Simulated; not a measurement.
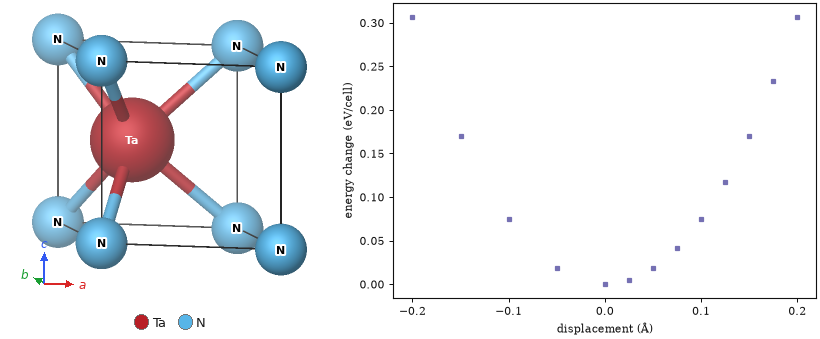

The figure shows the energy change against displacement for TaN, space group P-6m2 (No. 187). The cell is drawn beside the plot.

Starting cell:
```yaml
crystal:
  lattice:
    - [2.92399, 0.00000, 0.00000]
    - [-1.46199, 2.53225, 0.00000]
    - [0.00000, 0.00000, 2.87073]
  atoms:
    - { symbol: Ta, position: [0.33333, 0.66667, 0.50000] }
    - { symbol: N, position: [0.00000, 0.00000, 0.00000] }
```

Computed with an electronic-structure code: all atoms of one element of a crystal moved along a line, all else fixed, by plane-wave density functional theory with PAW datasets, free energies less that of the undisturbed cell, pressure positive in compression; scalar-relativistic. Level: PBEsol, no spin polarisation.

wave cutoff 420 eV; k mesh 24×24×20; occupations Gaussian; smearing width 0.15 eV; k shift (0, 0, 0) (mesh steps); start relaxed; moved element N; direction (0, 0, −1) (Cartesian unit vector).

The points at displacement −0.15, −0.05, 0.1 and 0.2 follow from computed ones by symmetry.

From this curve and the settings, what does the calculation give for the force along the direction (sum over moved atoms) and pressure at the same points?

The force along the direction (sum over moved atoms) falls from 3.18 eV/Å at displacement −0.200 Å to −3.18 eV/Å at 0.200 Å, and changes sign near 0.000 Å. The pressure goes from 8.749 GPa at displacement −0.200 Å to 8.749 GPa at 0.200 Å, not monotonically, with a low of 0.002 GPa at 0.000 Å.

```tsv
displacement (Å)	force along the direction (sum over moved atoms) (eV/Å)	pressure (GPa)
-0.200	3.18	8.749
-0.150	2.32	4.934
-0.100	1.50	2.198
-0.050	0.74	0.552
0.000	0.00	0.002
0.025	-0.37	0.140
0.050	-0.74	0.552
0.075	-1.12	1.238
0.100	-1.50	2.198
0.125	-1.90	3.430
0.150	-2.32	4.934
0.175	-2.74	6.707
0.200	-3.18	8.749
```

Cost: 9 of the runs behind this (PBEsol single point; inputs of 2 atoms) took 7.2 to 18 s of wall time each (median 12 s), on one thread of Intel Xeon 6975P-C (Granite Rapids). Launch command: `dft run input.yaml --threads 1 --pin off --max-ram 2560MiB --backend cpu --events-out ev --progress --plain --runs-dir out`. The hosts were shared with other jobs. The program was a development build.
